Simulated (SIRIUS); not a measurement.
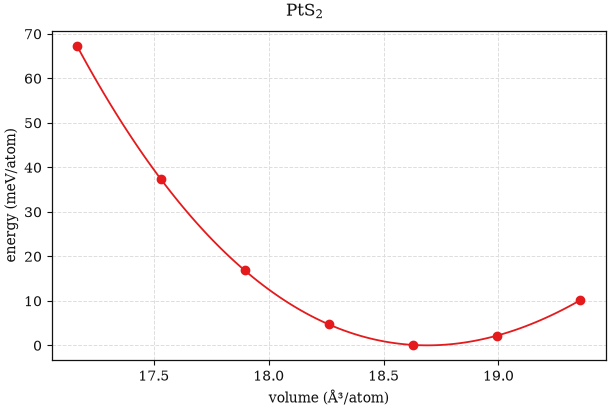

The picture above shows the energy against volume for PtS₂, space group P-3m1 (No. 164).

Cell as given: a = 3.543 Å, b = 3.543 Å, c = 5.039 Å, α = 90.00°, β = 90.00°, γ = 120.00°; 3 atoms.

Calculation (SIRIUS 7.12.0): all-electron LAPW DFT, no spin polarisation; energies at scaled volumes of the given cell, shape and fractions fixed, counted from the fit's minimum, third-order Birch-Murnaghan fit. Level: LDA.

- k mesh: 9×9×5
- occupations: Fermi–Dirac
- smearing width: 0.05 eV
- potentials: all electron FP LAPW
- program settings: basis apw+lo standard, gk cutoff 4.04 1/bohr, pw cutoff 21 1/bohr

Q: How stiff is the solid, and where is its volume at rest?

A: A third-order Birch–Murnaghan fit gives V0 = 18.69 Å³/atom, B0 = 147 GPa and B′ = 4.9.

Caveats: spin-orbit coupling left out, heavy elements; the atomic fractions, and in a volume scan the shape, are frozen while scaling, which makes layered, chain and framework solids too stiff.

Timing: the LDA equation of state behind this (3 atoms in its input) needed 20 min (wall time) on one thread of Arm Neoverse V2. The host was shared, so the time is rough.
